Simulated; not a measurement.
Input structure:

```yaml
crystal:
  lattice:
    - [3.77919, 0.00000, 0.00000]
    - [0.00000, 3.77919, 0.00000]
    - [0.00000, 0.00000, 5.65050]
  atoms:
    - { symbol: Al, position: [0.50000, 0.50000, 0.50000] }
    - { symbol: Ga, position: [0.00000, 0.00000, 0.00000] }
    - { symbol: P, position: [0.00000, 0.50000, 0.25040] }
    - { symbol: P, position: [0.50000, 0.00000, 0.74960] }
```

Q: Give a crystallographic description of this input.

A: The stoichiometry is AlGaP$_{2}$. Space group: P-4m2 (No. 115). Lattice: primitive tetragonal. The cell has 4 atoms, namely 1 Al, 1 Ga, 2 P. The neighbours of Al are four P in a tetrahedral arrangement at 2.36 Å. Around each Ga lie four P in a tetrahedral arrangement at 2.36 Å. The P atoms are each bonded to two Al and two Ga in a tetrahedral arrangement (2.36 Å to Al, 2.36 Å to Ga). The bonds build a three-dimensional framework.

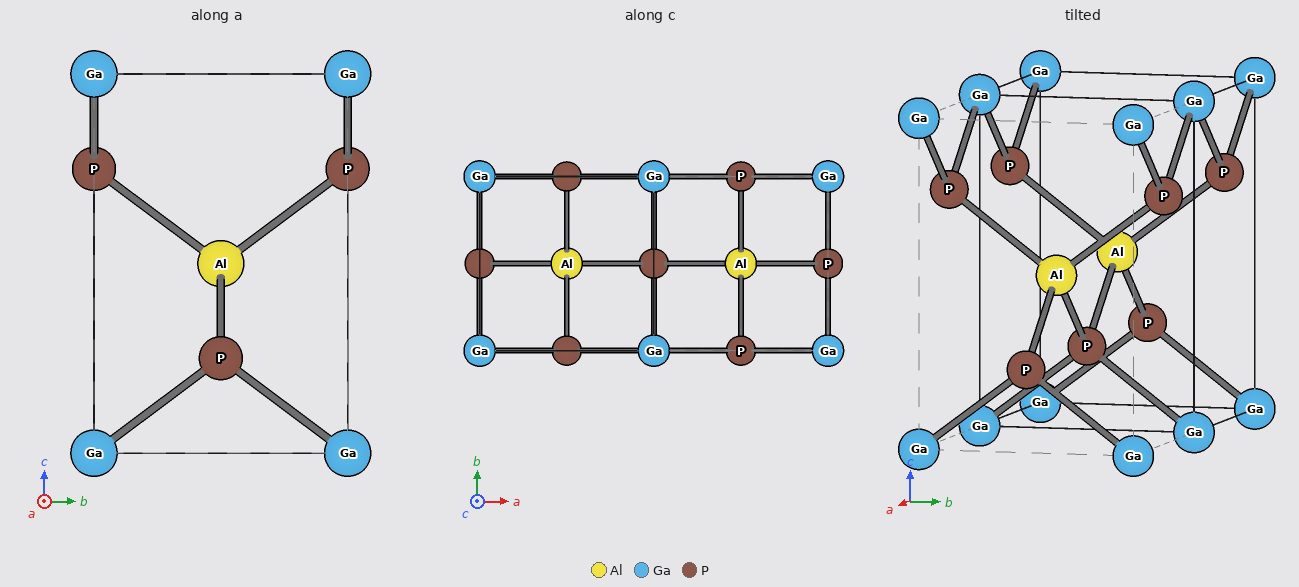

Crystal structure, ball-and-stick style, seen along the a axis, along the c axis and slightly off an axis. A 2×1×1 array of cells is drawn; the conventional unit cell has the solid edges. Colours: aluminium yellow, gallium blue, phosphorus brown.

It derives from a structure listed in the Materials Project. It was relaxed with the program, DFT PBE, scalar-relativistic, plane waves, PAW under a constraint or pressure on the cell, so some stress remains.

Run time: the PBE cell relaxation behind this (4 atoms in its input) took 50 s on one thread of Intel Xeon Platinum 8488C (Sapphire Rapids), with a peak memory of 0.48 GiB. Launch command: `dft run input.yaml --threads 1 --pin off --max-ram 2560MiB --backend cpu --events-out ev --progress --plain --runs-dir out`. The host was shared, so the time is rough. The program was a development build.
